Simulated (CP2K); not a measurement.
# Be: 6 runs along one coordinate

System: Be (P6₃/mmc, 2 atoms in the cell).
Method: Kohn-Sham DFT of a periodic cell, PBE, GTH-PBE with UZH-TZVP basis, no spin polarisation (CP2K 2026.2).

The 6 runs differ only in the geometry, by an even scaling of the cell at fixed fractional positions. The structure derives from an entry of the Crystallography Open Database.

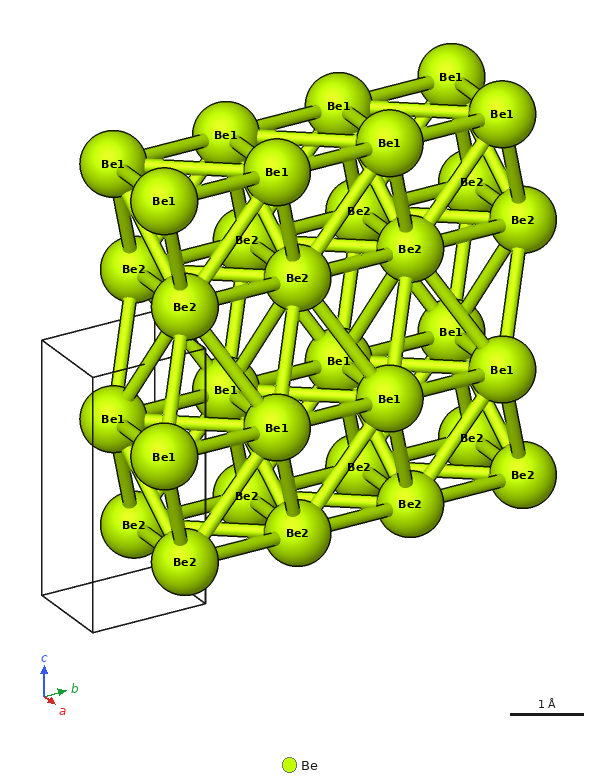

Figure 1. The structure of run 4 (ball-and-stick view of the cell of the calculation, repeated 2 × 4 × 2, seen slightly off an axis; atoms are numbered from 1 in the order of the input).

## Input of run 4
```
&GLOBAL
  PROJECT be_eos
  RUN_TYPE ENERGY_FORCE
  PRINT_LEVEL LOW
&END GLOBAL
&FORCE_EVAL
  METHOD QS
  STRESS_TENSOR ANALYTICAL
  &DFT
    BASIS_SET_FILE_NAME BASIS_MOLOPT_UZH
    POTENTIAL_FILE_NAME POTENTIAL_UZH
    WFN_RESTART_FILE_NAME previous-RESTART.kp
    &MGRID
      CUTOFF 850
      REL_CUTOFF 60
      NGRIDS 5
    &END MGRID
    &QS
      METHOD GPW
      EPS_DEFAULT 1.0E-10
    &END QS
    &KPOINTS
      SCHEME MONKHORST-PACK 13 13 8
      GAMMA_CENTERED T
      SYMMETRY T
      SYMMETRY_BACKEND SPGLIB
    &END KPOINTS
    &SCF
      SCF_GUESS RESTART
      EPS_SCF 1.0E-6
      MAX_SCF 100
      ADDED_MOS 10
      CHOLESKY OFF
      EPS_EIGVAL 1.0E-7
      &DIAGONALIZATION ON
        ALGORITHM STANDARD
      &END DIAGONALIZATION
      &MIXING ON
        METHOD BROYDEN_MIXING
        ALPHA 0.4
        BETA 1.5
        NBUFFER 8
      &END MIXING
      &SMEAR ON
        METHOD FERMI_DIRAC
        ELECTRONIC_TEMPERATURE [K] 580.226
      &END SMEAR
    &END SCF
    &XC
      &XC_FUNCTIONAL PBE
      &END XC_FUNCTIONAL
    &END XC
    &PRINT
      &KPOINTS ON
      &END KPOINTS
      &MULLIKEN ON
      &END MULLIKEN
      &MO ON
        ENERGIES T
        OCCUPATION_NUMBERS T
        &EACH
          QS_SCF 0
        &END EACH
        ADD_LAST NUMERIC
      &END MO
    &END PRINT
  &END DFT
  &SUBSYS
    &CELL
      A 2.3004348782 0.0000000000 0.0000000000
      B -1.1502174391 1.9922350443 0.0000000000
      C 0.0000000000 0.0000000000 3.6079371156
      PERIODIC XYZ
    &END CELL
    &COORD
      SCALED
      Be  0.6666666667 0.3333333333 0.7500000000
      Be  0.3333333333 0.6666666667 0.2500000000
    &END COORD
    &KIND Be
      BASIS_SET TZVP-MOLOPT-PBE-GTH-q4
      POTENTIAL GTH-PBE-q4
    &END KIND
    &PRINT
      &ATOMIC_COORDINATES ON
      &END ATOMIC_COORDINATES
      &CELL ON
      &END CELL
    &END PRINT
  &END SUBSYS
  &PRINT
    &FORCES ON
    &END FORCES
    &STRESS_TENSOR ON
    &END STRESS_TENSOR
  &END PRINT
&END FORCE_EVAL
```

Command:
```bash
OMP_NUM_THREADS=1 cp2k.psmp -i be_eos.inp -o be_eos.out
```

Lattice vectors (Å) and fractional positions of run 4:
```
   2.300435    0.000000    0.000000
  -1.150217    1.992235    0.000000
   0.000000    0.000000    3.607937
Be  0.666667  0.333333  0.750000
Be  0.333333  0.666667  0.250000
```

Run 3 differs from it as follows:
```diff
-      A 2.3004348782 0.0000000000 0.0000000000
-      B -1.1502174391 1.9922350443 0.0000000000
-      C 0.0000000000 0.0000000000 3.6079371156
+      A 2.2699619540 0.0000000000 0.0000000000
+      B -1.1349809770 1.9658447178 0.0000000000
+      C 0.0000000000 0.0000000000 3.5601442416
```

## Results, with one run withheld

| run | volume per atom (Å³) | free energy per atom, from the lowest run given (meV) | pressure (GPa) |
| --- | --- | --- | --- |
| 1 | 7.619 | 4.41 | 5.85 |
| 2 | 7.781 | 0.00 | 2.93 |
| 3 | 7.943 | ? | ? |
| 4 | 8.268 | 2.73 | −4.40 |
| 5 | 8.430 | 8.24 | −6.45 |
| 6 | 8.592 | 15.77 | −8.33 |

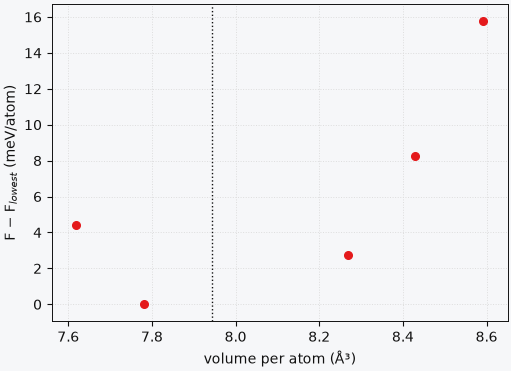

Figure 2. Free energy per atom of the runs given; the dotted line marks run 3.

Fit the runs given and predict run 3.

A cubic polynomial in V^(−2/3) (the Birch–Murnaghan form), fitted to the 5 runs given, misses them by at most 0.01 meV per atom. With x = V^(−2/3) − 0.24746 Å⁻², it reads F = −0.37224 − 745.49 x + 1.1196e+05 x² − 1.8821e+05 x³ (meV per atom). At run 3 it gives −1.60 meV per atom, and the run itself gives −1.60. The slope of the fit gives a pressure −dF/dV of 0.28 GPa there, and the run prints 0.27 GPa. The fit has its minimum at 7.961 Å³ per atom, where V d²F/dV² gives 124 GPa. Cell shape and fractional positions are held, so this is the stiffness under even scaling; the relaxed bulk modulus wasn't computed.

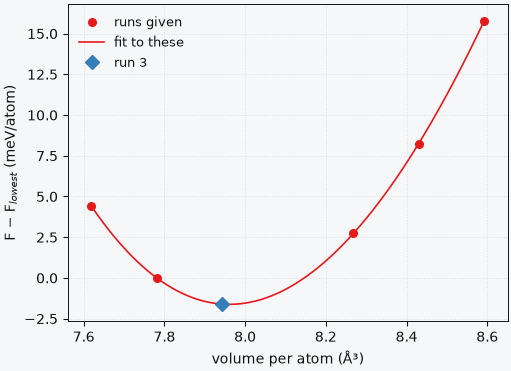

Figure 3. The fit and the withheld run.

## Some lines of the output (run 3)
```
[...]
  Total energy:                                               -29.32274548016240
  Total energy (extrapolated to T->0):                        -29.32272293469686
 MO| E(Fermi):            0.280152 a.u.          7.623322 eV
 MO| Band gap:            0.191222 a.u.          5.203417 eV
 MO| Band gap:            0.217074 a.u.          5.906890 eV
 MO| Band gap:            0.254097 a.u.          6.914322 eV
 MO| Band gap:            0.273823 a.u.          7.451113 eV
 MO| Band gap:            0.195784 a.u.          5.327545 eV
 MO| Band gap:            0.166592 a.u.          4.533208 eV
 MO| Band gap:            0.169250 a.u.          4.605535 eV
 MO| Band gap:            0.206190 a.u.          5.610712 eV
 MO| Band gap:            0.243087 a.u.          6.614726 eV
 MO| Band gap:            0.204446 a.u.          5.563255 eV
 MO| Band gap:            0.169345 a.u.          4.608118 eV
```

Time and hardware: 6 timed runs behind this (PBE single point; inputs of 2 atoms) took 23 to 30 s of wall time each (median 24 s), on one thread of Arm Neoverse V1. The hosts were shared, so the times are rough.
